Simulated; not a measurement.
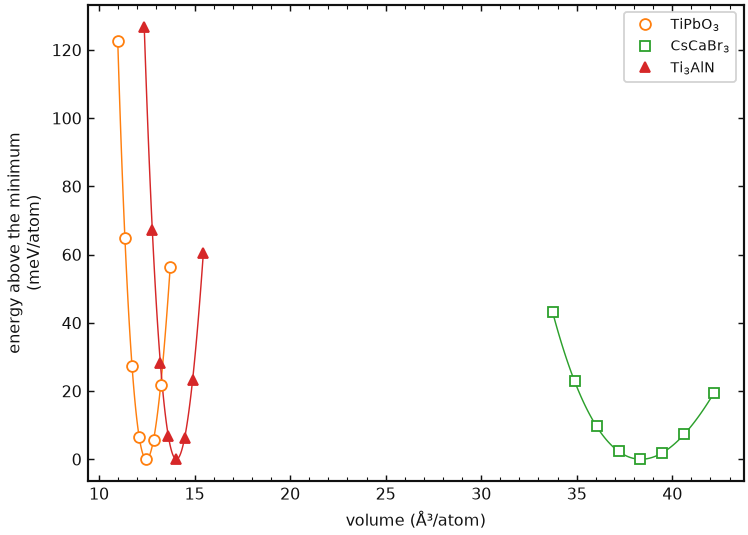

Energy above the minimum against volume, with one curve for each compound, for CsCaBr₃, Ti₃AlN and TiPbO₃ (all in space group Pm-3m (No. 221)).

Settings that differ: TiPbO3: k mesh 8×8×8, smearing width 0.02 eV; CsCaBr3: k mesh 4×4×4, smearing width 0.02 eV; Ti3AlN: k mesh 10×10×10, smearing width 0.1 eV.

The fitted equilibrium volumes, smallest first, are TiPbO₃ 12.48, Ti₃AlN 14.05, CsCaBr₃ 38.36 Å³/atom. The fitted bulk moduli, smallest first, are CsCaBr₃ 20, Ti₃AlN 162, TiPbO₃ 173 GPa.

Method: third-order Birch-Murnaghan fit to density functional energies at scaled volumes of the given relaxed cell, shape and atoms relaxed at each volume (as far as symmetry leaves them free); energies count from the fitted minimum; plane waves with PAW datasets, Γ-centred k mesh. Level: PBE, no spin polarisation.

```csv
setting,value
wave cutoff,420 eV
occupations,Gaussian
```

Run times: 24 of the runs behind this (inputs of 5 atoms) needed 1.4 to 34 s of wall time each (median 2.8 s), on one thread of various AMD EPYC and Intel Xeon processors. The hosts were shared with other jobs. The program was a development build.
